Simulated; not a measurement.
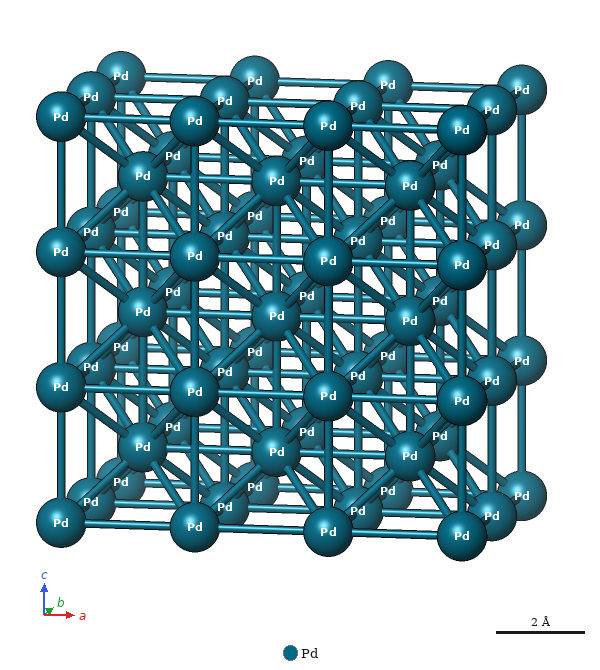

Reference structure: a symmetric starting cell of Pd. The picture is a ball-and-stick view of the conventional cell (2 times the calculation's cell), repeated 3 × 2 × 3 with one cell outlined, seen slightly off an axis. Lengths and directions refer to the drawn axes.

Computed with DFT LDA, scalar-relativistic, plane waves, PAW. (plane-wave cutoff 420 eV; k-point mesh 18 × 18 × 18; occupations gaussian; smearing width 0.1 eV; no spin polarisation)

Now this is done to it. All lengths are scaled by +3.7 % (volume +11.4 %), the atoms keeping their fractional coordinates. No relaxation follows. The starting cell wasn't computed here and needn't be at equilibrium, so the pressure needn't be due to the change alone.

Input
```yaml
crystal:
  lattice:
    - [-1.6297478706, 1.6297478706, 1.6297478706]
    - [1.6297478706, -1.6297478706, 1.6297478706]
    - [1.6297478706, 1.6297478706, -1.6297478706]
  atoms:
    - { symbol: Pd, position: [0.0, 0.0, 0.0] }
basis:
  ecutwfc: 420
kpoints:
  mp_grid: { grid: [18, 18, 18] }
hamiltonian:
  xc: lda
scf:
  occupations: { method: gaussian, width: 0.1 }
output:
  forces: true
  stress: true
  eigenvalues: true
  write_density: true
  write_potential: true
  elf: true
  volumetric_format: npy
```

Run as
```bash
dft run input.yaml --threads 1 --pin off --max-ram 1331MiB --backend cpu --events-out ev --progress --plain --runs-dir out
```

Q: What is the effect?

A: The pressure is −25.5 GPa (not all of it need come from the change, since the unchanged cell can be under pressure at this level too). All forces vanish by symmetry. Some distances before and after: Pd–Pd 3.145 → 3.259 Å, Pd–Pd 2.723 → 2.823 Å. The space group stays Im-3m (No. 229).

The changed structure in the same view:

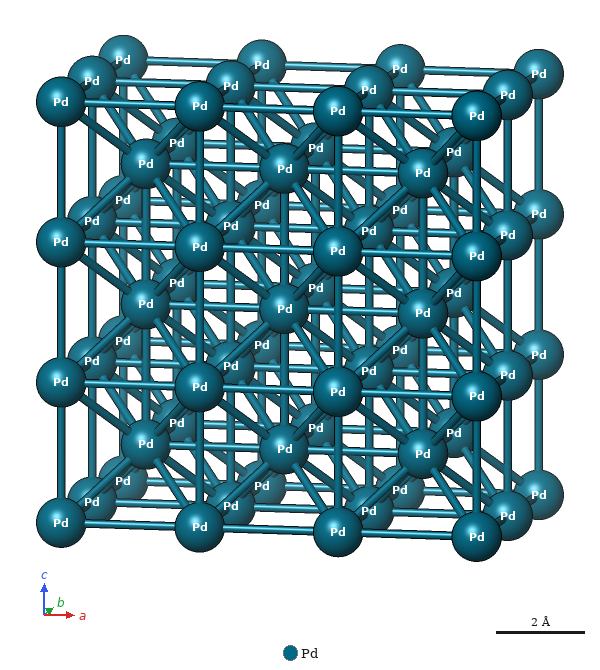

The LDA single point behind this took 6.5 s of wall time on one thread (processor not recorded). The program was a development build.
